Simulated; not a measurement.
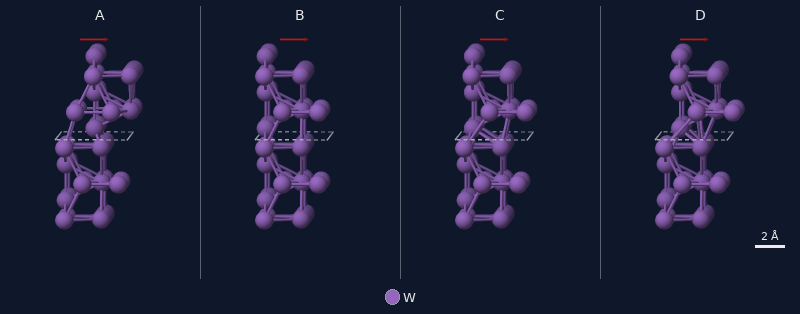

Crystalline W (Pm-3n): the crystal above a cut along the (1 0 0) plane of the conventional cell (between a plane of W below and one of W above, 1.26 Å apart) is slid rigidly by fractions of an in-plane lattice vector 5.03 Å long (a generalised stacking fault). One cut stands in each cell, which starts 10.1 Å high; nothing is relaxed, and the dashed outline marks the cut, the arrow on top the direction of slip. Style: ball-and-stick. Shown: the layers on both sides of the cut, from the side, nearly along the cut plane.

All numbers below come from DFT PBEsol, scalar-relativistic, plane waves, PAW. Settings: plane-wave cutoff 420 eV; k-point mesh 8 × 8 × 4; occupations gaussian; smearing width 0.15 eV; no spin polarisation. Energies (free energies at the smearing named) are counted from the relaxed crystal.

**Rank the frames from lowest to highest energy.**

Lowest first: B (the slip 0.00, 0 mJ/m²), C (the slip 0.10, 808 mJ/m²), D (the slip 0.20, 2807 mJ/m²), A (the slip 0.40, 10909 mJ/m²). Over the whole scan: the curve starts and ends at zero, since a full lattice vector restores the crystal. Its highest computed point is 10909 mJ/m² at slip 0.40 and 0.60. The points are too sparse to place its extrema closely. Relaxation across the fault would lower the values.

Run times: 4 of the runs behind this (PBEsol single point; inputs of 16 atoms) needed 37 s to 2.9 min of wall time each, on 2 threads of Arm Neoverse V1. Launch command: `dft run input.yaml --threads 2 --pin off --max-ram 5120MiB --backend cpu --events-out ev --progress --plain --runs-dir out`. The hosts were shared, so the times are rough. The program was a development build.
